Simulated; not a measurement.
**Geometry relaxation of Sr4Ti5O12 (part 3 of 3)**

Sr4Ti5O12 (slab, 21 atoms in the cell); DFT PBE, scalar-relativistic, plane waves, PAW, PAW set soft_1, spin-polarised; cutoff 420 eV, 3×2×1 k-mesh, Fermi–Dirac smearing of 0.05 eV, collinear spins. The structure derives from an entry of the Crystallography Open Database. The input holds or restrains some coordinates. It belongs to a series of runs on one base structure; here: end point B relaxed.

Geometry of the input (Å; fractional positions):
```
5.5225  0.0000  0.0000
0.0000  7.8100  0.0000
0.0000  0.0000  15.1419
Sr 0.0000  0.0000  0.0660
Ti 0.5000  0.2500  0.0660
O  0.7500  0.2500  0.1572
O  0.2500  0.2500  0.1572
O  0.5000  0.0000  0.0660
Sr 0.5000  0.0000  0.2484
Ti 0.0000  0.2500  0.2484
O  0.2500  0.2500  0.3396
O  0.7500  0.2500  0.3396
O  0.0000  0.0000  0.2484
Sr 0.0000  0.5000  0.0660
Ti 0.5000  0.7500  0.0660
O  0.7500  0.7500  0.1572
O  0.2500  0.7500  0.1572
O  0.5000  0.5000  0.0660
Sr 0.5000  0.5000  0.2484
Ti 0.0000  0.7500  0.2484
O  0.2500  0.7500  0.3396
O  0.7500  0.7500  0.3396
O  0.0000  0.5000  0.2484
Ti 0.4167  0.5833  0.4836
```

## Output, continued
```
  k-point 3 ↓: bands = ["-55.5297", "-55.1729", "-55.0137", "-54.2648", "-53.9195", "-32.1055", "-32.1037", "-31.8640", "-31.8192", "-31.8048", "-31.7304", "-31.6931", "-31.6636", "-31.5507", "-31.5454", "-31.4858", "-31.4233", "-31.1908", "-30.8513", "-30.7282", "-30.6469", "-30.6036", "-30.3304", "-29.8118", "-16.7116", "-16.6330", "-16.3397", "-16.1702", "-16.1577", "-16.0173", "-15.6810", "-15.6755", "-15.5199", "-15.4893", "-15.2014", "-14.6106", "-14.0864", "-14.0545", "-13.9914", "-13.9314", "-13.7569", "-13.6959", "-13.5757", "-13.5382", "-13.3970", "-13.3902", "-13.0732", "-12.7338", "-3.3790", "-3.1638", "-3.1152", "-2.9673", "-2.9396", "-2.9071", "-2.8475", "-2.7395", "-2.5719", "-2.5701", "-2.3338", "-2.3163", "-2.2401", "-2.2259", "-2.0215", "-1.9359", "-1.8327", "-1.8231", "-1.7240", "-1.4400", "-1.2103", "-1.1305", "-1.0500", "-0.9685", "-0.7831", "-0.7655", "-0.5449", "-0.3689", "-0.3643", "-0.2365", "-0.2040", "-0.0177", "0.2875", "0.4001", "0.4293", "0.7169", "2.9149", "3.6251", "3.7805", "3.7875", "3.8588", "3.9399", "4.0843", "4.1240", "4.3862", "4.3911", "4.4516", "4.6511", "4.6589", "4.9527", "4.9935", "5.0059", "5.0966", "5.1927", "5.2493", "5.5292", "5.7115", "5.9401", "6.0312", "6.1972"]
--- Relaxed structure (18 steps of the walk, 18 accepted, 0 SCFs on fresh bases) ---
  F+E_penalty+E_count = -33508.54521691 eV   max|allowed force component| = 1.346e-2 eV/Å
  atoms:
    - { symbol: Sr, position: [0.0, 0.0, 0.06604201] }
    - { symbol: Ti, position: [0.5, 0.24999999999999997, 0.06604201] }
    - { symbol: O, position: [0.8005356637769229, 0.24999579057909527, 0.11033301644022589] }
    - { symbol: O, position: [0.25850399909809213, 0.2500056383325373, 0.14538523231901535] }
    - { symbol: O, position: [0.5, 0.0, 0.06604201] }
    - { symbol: Sr, position: [0.45440684648696145, 0.018828694659555487, 0.25655865677905865] }
    - { symbol: Ti, position: [-0.028346916042099983, 0.24999823278398423, 0.25277553887385057] }
    - { symbol: O, position: [0.20820913747860645, 0.24998518469245665, 0.3281138535302988] }
    - { symbol: O, position: [0.6937276251831931, 0.2500011307377581, 0.30865157754097544] }
    - { symbol: O, position: [-0.02856358677782189, -0.009235237531105988, 0.22801967740722656] }
    - { symbol: Sr, position: [0.0, 0.49999999999999994, 0.06604201] }
    - { symbol: Ti, position: [0.5, 0.75, 0.06604201] }
    - { symbol: O, position: [0.8008094738557924, 0.7500009961682912, 0.11208342111484006] }
    - { symbol: O, position: [0.2695513861119221, 0.7500049087023681, 0.1524068023855635] }
    - { symbol: O, position: [0.5, 0.49999999999999994, 0.06604201] }
    - { symbol: Sr, position: [0.45438656301171193, 0.48118127805082206, 0.25658143222645946] }
    - { symbol: Ti, position: [-0.02133670090021891, 0.7500003999699236, 0.24964383675482796] }
    - { symbol: O, position: [0.20700006481524688, 0.7500023808422558, 0.3443468553494588] }
    - { symbol: O, position: [0.7013566405893931, 0.7500128328802262, 0.3266241415857299] }
    - { symbol: O, position: [-0.028540869483513857, 0.5092377667467445, 0.22802837911134302] }
    - { symbol: Ti, position: [0.47433292944991634, 0.7500532544999485, 0.4139766329860296] }
```

## Trajectory as extended XYZ (Å, eV, eV/Å), 10 of the 18 frames kept, from step=1 to step=18
```
21
Lattice="5.5225 0.0000 0.0000 0.0000 7.8100 0.0000 0.0000 0.0000 15.1419" Properties=species:S:1:pos:R:3:forces:R:3 step=1 energy=-33497.83204
Sr    0.0000    0.0000    1.0000    0.0037  -0.0019   1.5859
Ti    2.7613    1.9525    1.0000   -0.0133   0.0009   4.1893
O     4.1419    1.9525    2.3806   -1.6501  -0.0009  -3.7029
O     1.3806    1.9525    2.3806    1.6779  -0.0037  -3.7270
O     2.7613    0.0000    1.0000    0.0056   0.0665  -1.7812
Sr    2.7613    0.0000    3.7613    0.0744   0.0658   2.4786
Ti    0.0000    1.9525    3.7613   -0.1946   0.0964   6.9122
O     1.3806    1.9525    5.1419   -0.2590   0.4393  -1.2485
O     4.1419    1.9525    5.1419    0.3766   0.2283  -1.6121
O     0.0000    0.0000    3.7613    0.0911  -0.2820  -2.1238
Sr    0.0000    3.9050    1.0000    0.0063   0.0027   1.6056
Ti    2.7613    5.8575    1.0000    0.0010   0.0190   4.0658
O     4.1419    5.8575    2.3806   -1.4944  -0.0092  -3.5592
O     1.3806    5.8575    2.3806    1.5331  -0.0034  -3.5491
O     2.7613    3.9050    1.0000    0.0061  -0.0788  -1.7654
Sr    2.7613    3.9050    3.7613    0.1206  -0.1180   1.7566
Ti    0.0000    5.8575    3.7613   -0.5312  -0.1413   6.4034
O     1.3806    5.8575    5.1419    0.4515  -0.9365   0.3841
O     4.1419    5.8575    5.1419   -0.0251  -0.4144  -0.9773
O     0.0000    3.9050    3.7613    0.0608   0.2310  -2.2177
Ti    2.3010    4.5558    7.3219   -0.2409   0.8408  -3.1177
21
Lattice="5.5225 0.0000 0.0000 0.0000 7.8100 0.0000 0.0000 0.0000 15.1419" Properties=species:S:1:pos:R:3:forces:R:3 step=3 energy=-33504.37088
Sr    0.0000    0.0000    1.0000    0.0204  -0.0285   1.8996
Ti    2.7613    1.9525    1.0000   -0.0346  -0.0877   4.1284
O     4.1426    1.9507    2.2151   -0.5624  -0.0049  -2.3268
O     1.3812    1.9511    2.2157    0.6225  -0.0016  -2.3540
O     2.7613    0.0000    1.0000    0.0063  -0.0595  -2.2392
Sr    2.7699    0.0050    4.0038    0.0527   0.4587   1.1693
Ti   -0.0033    1.9559    3.9125   -0.0063   0.0630   3.8128
O     1.4028    2.0014    5.0828   -0.2764   0.3522  -0.9901
O     4.1205    1.9763    5.0551    0.2876   0.1301  -1.1753
O     0.0090   -0.0185    3.6312    0.1345  -0.7132  -0.9184
Sr    0.0000    3.9050    1.0000    0.0203   0.0183   1.8642
Ti    2.7613    5.8575    1.0000   -0.0650   0.0825   4.2652
O     4.1449    5.8572    2.2236   -0.5141   0.0030  -2.0140
O     1.3793    5.8567    2.2316    0.7140   0.0010  -2.0457
O     2.7613    3.9050    1.0000    0.0103   0.0389  -2.2058
Sr    2.7773    3.8878    3.9099    0.1500  -0.6208   0.0892
Ti   -0.0149    5.8428    3.9370   -0.6670  -0.2172   2.7037
O     1.4298    5.7557    5.2077    0.4379  -1.2016   1.3346
O     4.1016    5.8107    5.0960    0.2023  -0.3435  -0.4658
O     0.0027    3.9145    3.6103    0.0434   0.6885  -1.2584
Ti    2.2683    4.6694    6.9502   -0.5763   1.4423  -3.2735
21
Lattice="5.5225 0.0000 0.0000 0.0000 7.8100 0.0000 0.0000 0.0000 15.1419" Properties=species:S:1:pos:R:3:forces:R:3 step=5 energy=-33506.91191
Sr    0.0000    0.0000    1.0000    0.0515  -0.0869   1.4117
Ti    2.7613    1.9525    1.0000    0.0378  -0.3034   1.3323
O     4.1895    1.9489    2.0554    0.4563   0.0259  -0.1572
O     1.3405    1.9506    2.0544   -0.5078   0.0266  -0.0967
O     2.7613    0.0000    1.0000    0.0361   0.0028  -2.0495
Sr    2.7768    0.0548    4.1006    0.0097   0.2410   0.2833
Ti    0.0151    1.9518    4.0184    0.0335  -0.0450  -0.1535
O     1.4408    2.0366    5.0399   -0.0727   0.0142  -0.2553
O     4.0912    1.9901    5.0025    0.0600  -0.0147  -0.2524
O     0.0302   -0.0841    3.5973    0.0695  -0.1609   0.3438
Sr    0.0000    3.9050    1.0000    0.0562   0.0547   1.1820
Ti    2.7613    5.8575    1.0000   -0.1543   0.2544   1.9735
O     4.1803    5.8572    2.0817    0.4801  -0.0281  -0.0445
O     1.3655    5.8551    2.0941   -0.2211  -0.0407  -0.2307
O     2.7613    3.9050    1.0000    0.0526  -0.0523  -1.9350
Sr    2.7978    3.8000    3.8119    0.0877  -0.4041  -0.4525
Ti   -0.0671    5.8120    4.0326   -0.1313  -0.0079  -0.8068
O     1.4247    5.6709    5.2959   -0.7969   0.5103  -0.6817
O     4.0573    5.7559    5.0820   -0.5798  -0.2390   0.3572
O     0.0091    3.9539    3.5133    0.0332   0.1383   0.0873
Ti    2.2273    4.8815    6.6310    0.9997   0.1148   0.1447
21
Lattice="5.5225 0.0000 0.0000 0.0000 7.8100 0.0000 0.0000 0.0000 15.1419" Properties=species:S:1:pos:R:3:forces:R:3 step=7 energy=-33507.85328
Sr    0.0000    0.0000    1.0000    0.0709  -0.1101   1.1855
Ti    2.7613    1.9525    1.0000    0.0320  -0.5212   0.9919
O     4.2433    1.9526    2.0049   -0.0406   0.0268  -0.0880
O     1.2842    1.9530    2.0108    0.0095   0.0100  -0.0233
O     2.7613    0.0000    1.0000    0.0905   0.0012  -1.7814
Sr    2.7563    0.0789    4.1774   -0.1735   0.0709   0.1406
Ti    0.0165    1.9413    3.9593   -0.1230  -0.0557  -0.1881
O     1.4349    2.0437    4.9792    0.0318  -0.0898  -0.1950
O     4.0894    1.9965    4.9438   -0.0124   0.0164  -0.1431
O     0.0146   -0.1042    3.6394   -0.1446  -0.0088   0.0651
Sr    0.0000    3.9050    1.0000    0.0819   0.0587   0.7918
Ti    2.7613    5.8575    1.0000   -0.2190   0.4154   1.6986
O     4.2362    5.8517    2.0558    0.0274  -0.0148   0.1605
O     1.3281    5.8480    2.0345   -0.0409  -0.0026  -0.0706
O     2.7613    3.9050    1.0000    0.1120  -0.1126  -1.6639
Sr    2.7871    3.7265    3.6934   -0.1714  -0.1803  -0.1810
Ti   -0.1533    5.7951    3.9624    0.5776   0.0809  -0.6878
O     1.3248    5.7286    5.2256   -0.3951  -0.1039   0.1963
O     3.9555    5.6787    5.1061   -0.5291  -0.3200   0.7100
O     0.0030    3.9560    3.4945   -0.0707  -0.0077   0.0512
Ti    2.4886    5.0697    6.4101    0.8865   0.8472  -0.9694
21
Lattice="5.5225 0.0000 0.0000 0.0000 7.8100 0.0000 0.0000 0.0000 15.1419" Properties=species:S:1:pos:R:3:forces:R:3 step=9 energy=-33508.27676
Sr    0.0000    0.0000    1.0000    0.0486  -0.0631   0.9850
Ti    2.7613    1.9525    1.0000    0.0243  -0.4851   0.5476
O     4.2476    1.9651    1.9853    0.0524  -0.0232  -0.0268
O     1.2750    1.9636    1.9934   -0.0245  -0.0491   0.0986
O     2.7613    0.0000    1.0000    0.0640   0.0117  -1.6744
Sr    2.6799    0.1485    4.1265   -0.0646  -0.3178  -0.0052
Ti   -0.0329    1.9467    3.9073   -0.0243   0.0167  -0.2030
O     1.3746    2.0223    4.9408    0.0670  -0.0647  -0.1060
O     4.0332    1.9814    4.8719   -0.0189   0.0437   0.0304
O    -0.0058   -0.0738    3.5774   -0.0829  -0.0270  -0.0429
Sr    0.0000    3.9050    1.0000    0.0444   0.0903   0.6180
Ti    2.7613    5.8575    1.0000   -0.2031   0.3328   1.6566
O     4.2480    5.8580    2.0449    0.0063  -0.0196   0.0293
O     1.3288    5.8473    2.0409   -0.1438   0.0448   0.0898
O     2.7613    3.9050    1.0000    0.0982  -0.0064  -1.6250
Sr    2.7279    3.6634    3.6912   -0.1365   0.3302   0.0615
Ti   -0.1196    5.8291    3.8688    0.4261   0.0164  -0.4950
O     1.2906    5.8069    5.1843   -0.1482  -0.0862   0.0170
O     3.9752    5.7541    5.1061    0.3470   0.0105  -0.2181
O    -0.0053    3.9644    3.4743   -0.1293  -0.0289   0.0967
Ti    2.6448    5.3769    6.2867   -0.2022   0.2736   0.1660
21
Lattice="5.5225 0.0000 0.0000 0.0000 7.8100 0.0000 0.0000 0.0000 15.1419" Properties=species:S:1:pos:R:3:forces:R:3 step=10 energy=-33508.39490
Sr    0.0000    0.0000    1.0000    0.0717  -0.0219   0.8163
Ti    2.7613    1.9525    1.0000   -0.0665  -0.2919   0.6403
O     4.2657    1.9666    1.9562    0.0299  -0.0544  -0.1075
O     1.2815    1.9610    2.0065    0.0887  -0.0436  -0.0562
O     2.7613    0.0000    1.0000    0.0457  -0.0480  -1.6116
Sr    2.6632    0.1257    4.0383   -0.0097  -0.1055  -0.0499
Ti   -0.0519    1.9316    3.8675    0.0003  -0.0095   0.1607
O     1.3628    1.9747    4.9011   -0.0880  -0.0260  -0.1268
O     4.0143    1.9504    4.8407    0.0839   0.0334  -0.1012
O    -0.0207   -0.0783    3.5218   -0.0670   0.0041  -0.0465
Sr    0.0000    3.9050    1.0000    0.0759   0.0301   0.5726
Ti    2.7613    5.8575    1.0000   -0.3107   0.1810   1.6647
O     4.2704    5.8553    2.0055   -0.0017  -0.0332  -0.0481
O     1.3378    5.8525    2.0763    0.0107  -0.0126   0.0333
O     2.7613    3.9050    1.0000    0.0385   0.0712  -1.5897
Sr    2.6923    3.6815    3.7702   -0.0519   0.1813   0.0631
Ti   -0.0954    5.8264    3.8035    0.1686   0.0999  -0.0705
O     1.2830    5.8282    5.1651   -0.0747  -0.0736  -0.0481
O     3.9896    5.7912    5.0661    0.1871  -0.0367  -0.1754
O    -0.0174    3.9559    3.4761   -0.0939  -0.0011   0.0040
Ti    2.6607    5.5763    6.2905   -0.0370   0.1569   0.0767
21
Lattice="5.5225 0.0000 0.0000 0.0000 7.8100 0.0000 0.0000 0.0000 15.1419" Properties=species:S:1:pos:R:3:forces:R:3 step=12 energy=-33508.46775
Sr    0.0000    0.0000    1.0000    0.1832   0.0744   0.3894
Ti    2.7613    1.9525    1.0000    0.0132   0.0980   0.4406
O     4.3431    1.9548    1.8349   -0.1284  -0.0221  -0.1271
O     1.3233    1.9580    2.0504    0.1130  -0.0146   0.1031
O     2.7613    0.0000    1.0000   -0.0523  -0.1680  -1.4805
Sr    2.6282    0.1608    3.8377    0.0960   0.0028   0.0695
Ti   -0.0739    1.9471    3.8369   -0.2097   0.0953   0.0757
O     1.3285    1.9469    4.8804   -0.2233   0.0283   0.0065
O     3.9548    1.9511    4.7604    0.1990   0.0056  -0.1033
O    -0.0662   -0.0459    3.4473    0.0358  -0.1176   0.0134
Sr    0.0000    3.9050    1.0000    0.1904  -0.0563   0.4578
Ti    2.7613    5.8575    1.0000   -0.1764  -0.0837   1.6324
O     4.3395    5.8554    1.8871   -0.0146   0.0646  -0.1668
O     1.4018    5.8543    2.1835    0.0905   0.0457  -0.0272
O     2.7613    3.9050    1.0000   -0.0396   0.1970  -1.5296
Sr    2.6258    3.7689    3.9028    0.0967  -0.0634  -0.0037
Ti   -0.0449    5.8642    3.7366   -0.1770  -0.0408   0.2895
O     1.2852    5.8754    5.1357    0.0977   0.0059   0.0519
O     4.0111    5.8825    4.9851   -0.1571   0.0073   0.1044
O    -0.0774    3.9762    3.4657    0.0738  -0.0419   0.0328
Ti    2.7104    5.9157    6.2620   -0.0107  -0.0163  -0.2287
21
Lattice="5.5225 0.0000 0.0000 0.0000 7.8100 0.0000 0.0000 0.0000 15.1419" Properties=species:S:1:pos:R:3:forces:R:3 step=14 energy=-33508.53964
Sr    0.0000    0.0000    1.0000    0.4541  -0.0302   0.2257
Ti    2.7613    1.9525    1.0000   -0.1225  -0.0013   0.7706
O     4.4327    1.9511    1.6517   -0.0585   0.0217  -0.0323
O     1.4471    1.9523    2.2241   -0.0649  -0.0040  -0.0292
O     2.7613    0.0000    1.0000   -0.1792  -0.0935  -1.4871
Sr    2.4850    0.1474    3.8979    0.0262  -0.0190   0.0171
Ti   -0.1675    1.9572    3.8331   -0.0547  -0.0289  -0.0356
O     1.1201    1.9535    4.9931    0.0382   0.0023  -0.0102
O     3.8124    1.9573    4.6641   -0.0355  -0.0204   0.0131
O    -0.1696   -0.0693    3.4518    0.0152   0.0256   0.0193
Sr    0.0000    3.9050    1.0000    0.4564   0.0141   0.2174
Ti    2.7613    5.8575    1.0000   -0.3346   0.0053   1.8716
O     4.4152    5.8553    1.7250   -0.0293   0.0239  -0.0348
O     1.4817    5.8584    2.2912   -0.0177   0.0034   0.0184
O     2.7613    3.9050    1.0000   -0.1849   0.0799  -1.4846
Sr    2.4833    3.7549    3.8946    0.0222   0.0056  -0.0823
Ti   -0.1502    5.8598    3.7736   -0.0256   0.0081  -0.0165
O     1.1142    5.8664    5.2084    0.0347  -0.0372   0.0427
O     3.8437    5.8519    4.9401    0.0368  -0.0086   0.0010
O    -0.1642    3.9767    3.4509    0.0230  -0.0421   0.0205
Ti    2.5870    5.8140    6.2645    0.0004   0.0953  -0.0048
21
Lattice="5.5225 0.0000 0.0000 0.0000 7.8100 0.0000 0.0000 0.0000 15.1419" Properties=species:S:1:pos:R:3:forces:R:3 step=16 energy=-33508.54316
Sr    0.0000    0.0000    1.0000    0.4555   0.0396   0.2221
Ti    2.7613    1.9525    1.0000   -0.1876   0.0069   0.6674
O     4.4212    1.9526    1.6685   -0.0068  -0.0009   0.0177
O     1.4264    1.9521    2.2016    0.0078   0.0053   0.0178
O     2.7613    0.0000    1.0000   -0.1969  -0.0951  -1.4668
Sr    2.5211    0.1582    3.8882   -0.0250  -0.1115  -0.0597
Ti   -0.1469    1.9519    3.8336   -0.0463   0.0005  -0.0568
O     1.1581    1.9502    4.9746   -0.0221   0.0041   0.0295
O     3.8359    1.9505    4.6770    0.0800   0.0132   0.0083
O    -0.1519   -0.0711    3.4520    0.0014   0.0428   0.0212
Sr    0.0000    3.9050    1.0000    0.4535  -0.0363   0.2325
Ti    2.7613    5.8575    1.0000   -0.3098  -0.0056   1.8711
O     4.4201    5.8581    1.7042   -0.0053  -0.0086  -0.0233
O     1.4879    5.8575    2.3063    0.0058  -0.0028  -0.0163
O     2.7613    3.9050    1.0000   -0.1966   0.0975  -1.4674
Sr    2.5185    3.7487    3.8959   -0.0107   0.1075  -0.0366
Ti   -0.1101    5.8579    3.7784   -0.0302   0.0024  -0.0186
O     1.1431    5.8599    5.2151    0.0309   0.0026   0.0346
O     3.8729    5.8599    4.9378    0.0081   0.0016   0.0251
O    -0.1519    3.9758    3.4544    0.0031  -0.0362   0.0205
Ti    2.6242    5.8751    6.2648   -0.0090  -0.0267  -0.0222
21
Lattice="5.5225 0.0000 0.0000 0.0000 7.8100 0.0000 0.0000 0.0000 15.1419" Properties=species:S:1:pos:R:3:forces:R:3 step=18 energy=-33508.54522
Sr    0.0000    0.0000    1.0000    0.4547   0.0477   0.2156
Ti    2.7613    1.9525    1.0000   -0.1866   0.0003   0.6754
O     4.4210    1.9525    1.6706   -0.0018   0.0005   0.0015
O     1.4276    1.9525    2.2014   -0.0024  -0.0002  -0.0134
O     2.7613    0.0000    1.0000   -0.1979  -0.0971  -1.4623
Sr    2.5095    0.1471    3.8848    0.0060   0.0077   0.0014
Ti   -0.1565    1.9525    3.8275    0.0032  -0.0002   0.0026
O     1.1498    1.9524    4.9683   -0.0054   0.0001   0.0127
O     3.8311    1.9525    4.6736   -0.0135   0.0001  -0.0051
O    -0.1577   -0.0721    3.4526    0.0018   0.0010  -0.0019
Sr    0.0000    3.9050    1.0000    0.4546  -0.0478   0.2161
Ti    2.7613    5.8575    1.0000   -0.3224  -0.0003   1.8323
O     4.4225    5.8575    1.6972   -0.0053  -0.0003  -0.0022
O     1.4886    5.8575    2.3077    0.0080  -0.0002  -0.0108
O     2.7613    3.9050    1.0000   -0.1977   0.0973  -1.4624
Sr    2.5094    3.7580    3.8851    0.0062  -0.0078   0.0014
Ti   -0.1178    5.8575    3.7801   -0.0002   0.0004  -0.0006
O     1.1432    5.8575    5.2141   -0.0024   0.0002   0.0047
O     3.8732    5.8576    4.9457    0.0001  -0.0001  -0.0002
O    -0.1576    3.9771    3.4528    0.0013  -0.0010  -0.0024
Ti    2.6195    5.8579    6.2684   -0.0001  -0.0003  -0.0022
```

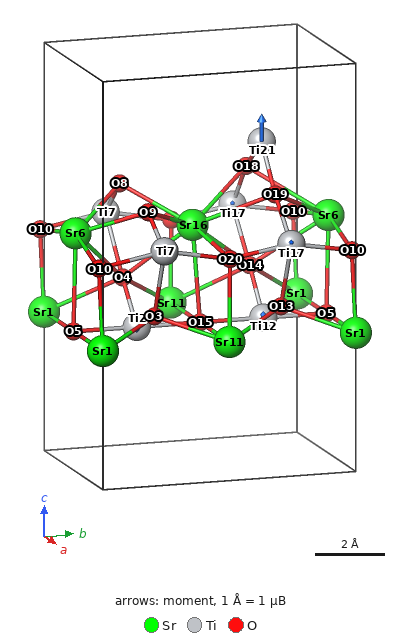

*Magnetic moments of the sites as blue arrows (ball-and-stick view of the cell of the calculation, with the vacuum cut short, seen slightly off an axis; atoms are numbered from 1 in the order of the input); small moments hardly show. The run is collinear, so the axis drawn is arbitrary.*

Site moments: Ti21 (0.84 μB); Ti12 (0.21 μB); Ti2 (−0.19 μB); Ti17 (0.13 μB). They are counted near the atoms and needn't add up to the moment of the cell.

Timing: the PBE relaxation behind this (21 atoms in its input) needed 14 min (wall time) on 4 threads of Arm Neoverse V2, with a peak memory of 2.3 GiB. Launch command: `dft run input.yaml --threads 4 --pin off --max-ram 10240MiB --backend cpu --events-out ev --progress --plain --runs-dir out`. The host was shared, so the time is rough. The program was a development build.
